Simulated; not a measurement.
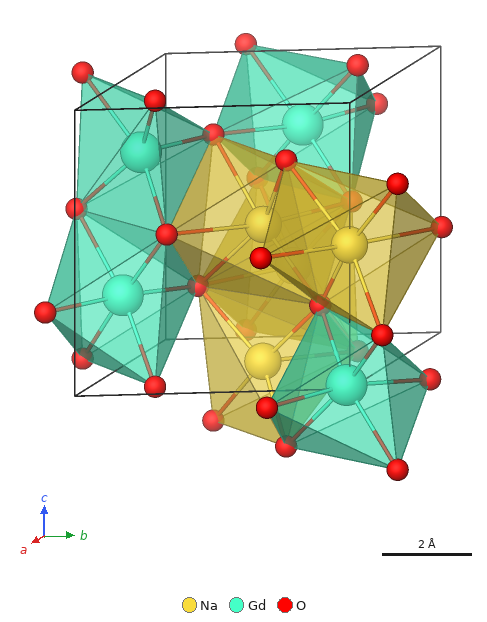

**Figure 1.** The structure as given in the input (polyhedral view of the cell of the calculation, seen slightly off an axis; polyhedra are completed across the faces of the cell). An atom can appear more than once, as a periodic image.

# Single-point calculation, with input and output: NaGdO2 (part 1 of 2)

- system: NaGdO2 (defect cell, 16 atoms in the cell)
- method: DFT, PBE, dispersion d3bj, plane waves, PAW, spin-polarised

The structure derives from an entry of the Crystallography Open Database.

### Input
```yaml
crystal:
  lattice:
    - [-2.3387498732, -2.3387498732, 5.3145057696]
    - [-2.3387498732, -2.3387498732, -5.3145057696]
    - [4.6774997464, -4.6774997464, 0.0]
  atoms:
    - { symbol: Na, position: [-0.0226454195, -0.0090766962, 0.4992635518] }
    - { symbol: Na, position: [0.4892751567, 0.5152900191, 0.0075745444] }
    - { symbol: Gd, position: [0.4630348616, 0.0637123909, 0.7452333458], spin: 7.0 }
    - { symbol: Na, position: [0.0344817019, 0.4760914651, 0.2529701653] }
    - { symbol: Na, position: [0.5160455305, 0.5255341832, 0.4913266323] }
    - { symbol: Gd, position: [-0.0218603146, -0.0191681114, 0.0095627446], spin: 7.48 }
    - { symbol: Gd, position: [0.4985225289, 0.0090799512, 0.253480552], spin: 7.48 }
    - { symbol: Gd, position: [0.0147110959, 0.5030141974, 0.7412229959], spin: 7.48 }
    - { symbol: O, position: [0.7437231612, 0.2495107355, 0.5083125253] }
    - { symbol: O, position: [0.2461287673, 0.7797148348, -0.0118841876] }
    - { symbol: O, position: [0.7111721925, 0.7971581628, 0.2407208795] }
    - { symbol: O, position: [0.2347030315, 0.251140127, 0.7568252414] }
    - { symbol: O, position: [0.2657058881, 0.2055811435, 0.2350556428] }
    - { symbol: O, position: [0.8005148219, 0.7026818632, 0.7668126474] }
    - { symbol: O, position: [0.2779583044, 0.7681077788, 0.5180528779] }
    - { symbol: O, position: [0.7655515033, 0.2143776804, -0.0187852123] }
  host:
    lattice:
      - [-2.3387498732, 2.3387498732, 5.3145057696]
      - [2.3387498732, -2.3387498732, 5.3145057696]
      - [2.3387498732, 2.3387498732, -5.3145057696]
    atoms:
      - { symbol: Na, position: [0.5, 0.5, 0.0] }
      - { symbol: Na, position: [0.25, 0.75, 0.5] }
      - { symbol: Gd, position: [0.0, 0.0, 0.0] }
      - { symbol: Gd, position: [0.75, 0.25, 0.5] }
      - { symbol: O, position: [0.2197646778, 0.2197646778, 0.0] }
      - { symbol: O, position: [0.9697646778, 0.4697646778, 0.5] }
      - { symbol: O, position: [0.5302353222, 0.0302353222, 0.5] }
      - { symbol: O, position: [0.7802353222, 0.7802353222, 0.0] }
basis:
  xc_grid: 2
kpoints:
  mp_grid: { grid: [2, 2, 2], shift: [0.5, 0.5, 0.5] }
hamiltonian:
  xc: pbe
  dispersion: d3bj
scf:
  occupations: { method: gaussian, width: 0.02 }
  lower_state_search: "off"
output:
  forces: true
  eigenvalues: true
magnetization:
  spin_polarized: true
accuracy: low
```

Launch command:
```bash
dft run input.yaml --threads 8 --pin off --max-ram 14336MiB --backend cpu --events-out ev --progress --plain --runs-dir out
```

### Log
```
Engine: dft, aarch64-unknown-linux-gnu
Pseudopotentials: kind: paw
Pseudopotential: Na, paw, valence charge 9, recommended cutoff 420 eV (normal), Na.paw
Pseudopotential: Gd, paw, valence charge 18, recommended cutoff 420 eV (normal), Gd.paw
Pseudopotential: O, paw, valence charge 6, recommended cutoff 420 eV (normal), O.paw
Functional definition: PBE
  parameter kappa = 0.804
  parameter beta = 0.06672455060314922
  exchange = pbe_x(kappa = kappa, mu = beta*pi^2/3)
  correlation = pbe_c(beta = beta)
Crystal: 16 atoms, lattice volume = 232.552 Å³
Basis set: ecut = 420 eV, 4541 PW (Γ), exchange–correlation on 90×90×90 points (8 copies of the dense FFT grid, shifted against one another)
Bands: 112, of which v1, the nominal top of the filled ones, is band 78 counted from 1 (77 counted from 0)
Symmetry: 1 space group operations
Space group: P1 (ITA 1), of the structure as read, at distance tolerance 6.1e-5 Å
Magnetic group: BNS 1.1 (UNI 1), of the structure as read, at distance tolerance 6.1e-5 Å
k-points: 4 of 8 (time reversal used)
Non-local potential: Na, projectors of the file, l = 0: 3, l = 1: 2, l = 2: 1
Non-local potential: Gd, projectors of the file, l = 0: 3, l = 1: 2, l = 2: 2, l = 3: 3
Non-local potential: O, projectors of the file, l = 0: 2, l = 1: 2, l = 2: 1
PAW form: soft (Blöchl's): semilocal exchange-correlation on the pseudo side does not see the compensation charge
PAW one-centre angular grid: Na, 110 points (default); XC on 64 Gauss nodes
PAW one-centre angular grid: Gd, 590 points (default); XC on 64 Gauss nodes
PAW one-centre angular grid: O, 110 points (default); XC on 64 Gauss nodes
Initial density: superposition of atomic densities (chi_scale 0.1, normalization cell, long waves kept (reshape's long-wave potential 0.01 eV rms))
Starting moments: Σ|m| = 29.44 μB on 4 of 16 sites
Initial wavefunctions: pseudopotential atomic-orbital guess
Functional: x = pbe(κ = 0.804, μ = 0.2195149727645171), c = pbe(β = 0.06672455060314922)
SCF iter   1: F=—  HF=-47835.207009 eV  |F-HF|=—  |Δ(HF+E_count)|=         —  Δρ=2.23e-1 (↑2.04e-1 ↓2.23e-1)  dr2=3.62e2  dr2_m=3.41e1  M=20.532 μB ∫|m|=21.631 μB  β_m=0.04  ethr=3.10e-3  ⟨swp⟩=6.0  Hψ=3538  notcnv=0  defer=30
Mixer restart at iter 1: flushing history
preconditioner: auto → Kerker (q_TF=auto, 2.553 Å⁻¹)  [metal: Δε(μ)=0.018 eV  Ē_g=14.301 eV  σ=0.020 eV  W_gap=0.48  n_scr=70 (ndim 8)  ℏωp=28.8 eV  f_vac=0.000  D(μ)=35.34/eV (n_scr^D=574)]
spin=Collinear: Kerker preconditioning applied to the charge; magnetization (m = ρ↑ − ρ↓) channel mixes plain (no charge-response kernel on spin).
SCF iter   2: F=—  HF=-47831.314054 eV  |F-HF|=—  |Δ(HF+E_count)|=    3.89e0  Δρ=1.84e-1 (↑1.84e-1 ↓1.61e-1)  dr2=2.75e1  dr2_m=5.85e1  M=28.000 μB ∫|m|=28.011 μB  β_m=0.28  ethr=3.10e-3  ⟨swp⟩=4.2  Hψ=1389  notcnv=0  defer=173
Mixer restart at iter 2: flushing history
preconditioner: auto → Resta (q_TF=auto, 2.553 Å⁻¹)  ε∞=5.0  [insulator: Δε(μ)=0.405 eV  Ē_g=14.411 eV  σ=0.020 eV  W_gap=1.00  n_scr=70 (ndim 8)  ℏωp=28.8 eV  f_vac=0.000  D(μ)=0.00/eV (n_scr^D=0)  ε∞_Penn≈5.0]
spin=Collinear: Resta preconditioning applied to the charge; magnetization (m = ρ↑ − ρ↓) channel mixes plain (no charge-response kernel on spin).
SCF iter   3: F=—  HF=-47830.356686 eV  |F-HF|=—  |Δ(HF+E_count)|=   9.57e-1  Δρ=1.41e-1 (↑1.41e-1 ↓1.39e-1)  dr2=9.55e0  dr2_m=3.96e1  M=28.000 μB ∫|m|=28.082 μB  β_m=0.44  ethr=3.10e-3  ⟨swp⟩=3.0  Hψ=1837  notcnv=0  defer=130
Mixer restart at iter 3: flushing history
SCF iter   4: F=—  HF=-47828.142355 eV  |F-HF|=—  |Δ(HF+E_count)|=    2.21e0  Δρ=9.12e-2 (↑8.46e-2 ↓9.12e-2)  dr2=4.90e0  dr2_m=1.53e1  M=28.000 μB ∫|m|=28.070 μB  β_m=0.56  ethr=3.10e-3  ⟨swp⟩=2.0  Hψ=1500  notcnv=0  defer=130
Mixer restart at iter 4: flushing history
SCF iter   5: F=—  HF=-47826.852616 eV  |F-HF|=—  |Δ(HF+E_count)|=    1.29e0  Δρ=5.03e-2 (↑4.28e-2 ↓5.03e-2)  dr2=3.02e0  dr2_m=3.89e0  M=28.000 μB ∫|m|=28.039 μB  β_m=0.64  ethr=3.10e-3  ⟨swp⟩=2.2  Hψ=1283  notcnv=0  defer=125
Mixer restart at iter 5: flushing history
SCF iter   6: F=—  HF=-47828.651846 eV  |F-HF|=—  |Δ(HF+E_count)|=    1.80e0  Δρ=2.61e-2 (↑2.13e-2 ↓2.61e-2)  dr2=2.01e0  dr2_m=7.21e-1  M=28.000 μB ∫|m|=28.023 μB  β_m=0.28  ethr=1.94e-3  ⟨swp⟩=2.1  Hψ=949  notcnv=0  defer=123
Mixer restart at iter 6: flushing history
spin-set hold released at iteration 6 (site moments contracting): the magnetisation degrees of freedom join the quasi-Newton model from the next iteration; the mixer history was flushed
SCF iter   7: F=—  HF=-47834.418655 eV  |F-HF|=—  |Δ(HF+E_count)|=    5.77e0  Δρ=1.96e-2 (↑1.57e-2 ↓1.96e-2)  dr2=1.19e0  dr2_m=4.03e-1  M=28.000 μB ∫|m|=28.031 μB  β_m=0.30  ethr=1.29e-3  ⟨swp⟩=2.5  Hψ=1565  notcnv=0  defer=123
SCF iter   8: F=—  HF=-47840.533439 eV  |F-HF|=—  |Δ(HF+E_count)|=    6.11e0  Δρ=3.99e-3 (↑3.99e-3 ↓3.43e-3)  dr2=1.15e-1  dr2_m=3.51e-3  M=28.000 μB ∫|m|=28.053 μB  β_m=0.45  ethr=7.61e-4  ⟨swp⟩=3.0  Hψ=1682  notcnv=0  defer=123
SCF iter   9: F=—  HF=-47840.548397 eV  |F-HF|=—  |Δ(HF+E_count)|=   1.50e-2  Δρ=2.82e-3 (↑2.82e-3 ↓2.52e-3)  dr2=6.77e-2  dr2_m=1.18e-3  M=28.000 μB ∫|m|=28.064 μB  β_m=0.71  ethr=7.38e-5  ⟨swp⟩=2.5  Hψ=1466  notcnv=0  defer=123
SCF iter  10: F=—  HF=-47840.570760 eV  |F-HF|=—  |Δ(HF+E_count)|=   2.24e-2  Δρ=1.35e-3 (↑1.35e-3 ↓1.30e-3)  dr2=1.69e-2  dr2_m=3.39e-5  M=28.000 μB ∫|m|=28.059 μB  β_m=0.62  ethr=4.34e-5  ⟨swp⟩=3.2  Hψ=1687  notcnv=0  defer=126
SCF iter  11: F=—  HF=-47840.567535 eV  |F-HF|=—  |Δ(HF+E_count)|=   3.22e-3  Δρ=4.63e-4 (↑4.27e-4 ↓4.63e-4)  dr2=3.43e-3  dr2_m=5.69e-6  M=28.000 μB ∫|m|=28.068 μB  β_m=0.74  ethr=1.09e-5  ⟨swp⟩=2.5  Hψ=1570  notcnv=0  defer=128
SCF iter  12: F=—  HF=-47840.569313 eV  |F-HF|=—  |Δ(HF+E_count)|=   1.78e-3  Δρ=2.78e-4 (↑2.73e-4 ↓2.78e-4)  dr2=9.27e-4  dr2_m=3.68e-6  M=28.000 μB ∫|m|=28.067 μB  β_m=0.87  ethr=2.20e-6  ⟨swp⟩=2.0  Hψ=1246  notcnv=0  defer=128
SCF iter  13: F=—  HF=-47840.569851 eV  |F-HF|=—  |Δ(HF+E_count)|=   5.38e-4  Δρ=1.42e-4 (↑1.42e-4 ↓1.25e-4)  dr2=1.57e-4  dr2_m=1.85e-6  M=28.000 μB ∫|m|=28.067 μB  β_m=0.75  ethr=5.94e-7  ⟨swp⟩=2.0  Hψ=1503  notcnv=0  defer=128
SCF iter  14: F=—  HF=-47840.569818 eV  |F-HF|=—  |Δ(HF+E_count)|=   3.30e-5  Δρ=4.75e-5 (↑4.57e-5 ↓4.75e-5)  dr2=2.31e-5  dr2_m=8.02e-8  M=28.000 μB ∫|m|=28.067 μB  β_m=0.80  ethr=1.01e-7  ⟨swp⟩=2.0  Hψ=1468  notcnv=0  defer=128
SCF iter  15: F=—  HF=-47840.569719 eV  |F-HF|=—  |Δ(HF+E_count)|=   9.84e-5  Δρ=3.66e-5 (↑3.61e-5 ↓3.66e-5)  dr2=1.26e-5  dr2_m=1.66e-8  M=28.000 μB ∫|m|=28.067 μB  β_m=0.74  ethr=1.48e-8  ⟨swp⟩=2.0  Hψ=1412  notcnv=0  defer=128
SCF iter  16: F=—  HF=-47840.569719 eV  |F-HF|=—  |Δ(HF+E_count)|=   4.56e-7  Δρ=1.14e-5 (↑1.09e-5 ↓1.14e-5)  dr2=1.49e-6  dr2_m=8.70e-9  M=28.000 μB ∫|m|=28.067 μB  β_m=0.79  ethr=8.08e-9  ⟨swp⟩=2.0  Hψ=1136  notcnv=0  defer=128
SCF iter  17: F=—  HF=-47840.569720 eV  |F-HF|=—  |Δ(HF+E_count)|=   6.16e-7  Δρ=5.25e-6 (↑5.25e-6 ↓4.95e-6)  dr2=2.85e-7  dr2_m=9.88e-10  M=28.000 μB ∫|m|=28.067 μB  β_m=0.77  ethr=9.55e-10  ⟨swp⟩=2.0  Hψ=1392  notcnv=0  defer=128
SCF iter  18: F=—  HF=-47840.569720 eV  |F-HF|=—  |Δ(HF+E_count)|=   8.59e-8  Δρ=3.93e-6 (↑3.93e-6 ↓3.70e-6)  dr2=1.39e-7  dr2_m=6.81e-10  M=28.000 μB ∫|m|=28.067 μB  β_m=0.67  ethr=6.41e-11  ⟨swp⟩=13.5  Hψ=4304  notcnv=0
SCF iter  19: F=-47840.569720 eV  HF=-47840.569720 eV  |F-HF|=2.35e-9  |Δ(HF+E_count)|=   6.25e-9  Δρ=9.11e-7 (↑7.60e-7 ↓9.11e-7)  dr2=7.99e-9  dr2_m=1.72e-10  M=28.000 μB ∫|m|=28.067 μB  ethr=6.41e-11  ⟨swp⟩=5.0  Hψ=2763  notcnv=0
SCF 1 converged in 19 iterations: F = -47840.569720 eV  dr2 = 7.99e-9
  greatest PAW one-centre occupation: 0.999 electrons in one spin orbital (limit 2), on the Na atom at site 1 (counted from 0), in its partial waves of l = 0
```

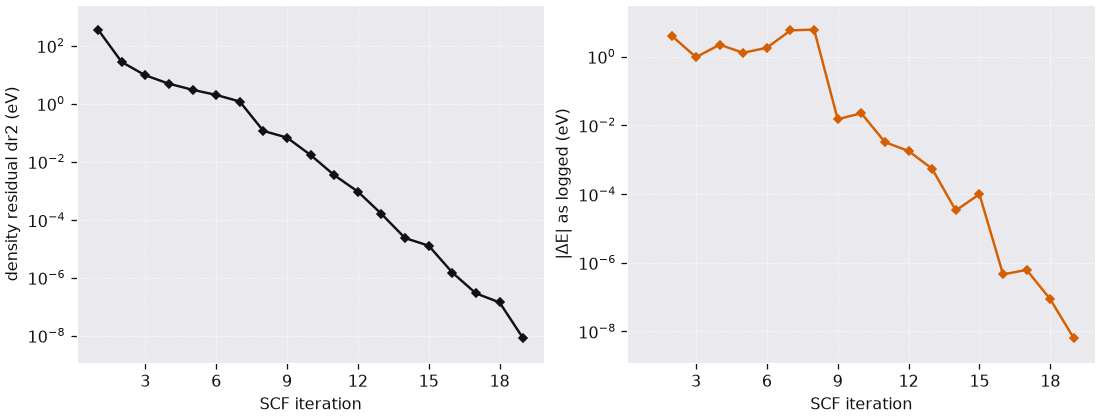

**Figure 2.** Convergence of the self-consistent field: density residual dr2 and size of the energy change against the SCF iteration. The residual falls at every step.

```
SCF converged after 19 iterations
Magnetization: 28.0000 μB (92.0000 up, 64.0000 down)
Absolute magnetization: 28.0693 μB (∫|ρ↑−ρ↓|, with the PAW one-centre terms)
Spin contamination: 0.0319 ħ² per cell (⟨S²⟩ above its minimum at these occupations)
Per-site moments (μB) at R_I (Å): [(0.00044132536099223486, 0.9574411313374428), (0.0006575531387055568, 0.9457288758857606), (6.753590784661103, 0.9136966859849268), (0.0008809801545269748, 1.001720247740869), (0.00043689594149515546, 0.9493472107381964), (6.730367908406315, 0.8995610534763487), (6.765067905575583, 0.9314113208857999), (6.747373979228835, 0.9101852976683197), (0.0012821600226995554, 0.9307389416567615), (0.0027704720424331013, 0.9632799040058836), (0.009745237071404669, 0.8995610534763487), (-0.0032448000315860996, 0.9136966859849268), (0.012621913051859715, 0.9413386451202068), (0.012415297184918218, 0.9101852976683197), (-0.0017707176736170148, 0.9343879861208431), (-0.002237431904634779, 0.9527520919362555)]
Free energy (F): -47840.569720 eV
Harris-Foulkes:  -47840.569720 eV  (|F-HF|=2.35e-9)
Internal energy: -47840.569720 eV  (E = F + TS)
```

Cost: the run behind this (16 atoms in its input) took 6.1 s (wall time) on 8 threads of Arm Neoverse V2, with a peak memory of 1.2 GiB. The machine was shared, and the program was a development build.
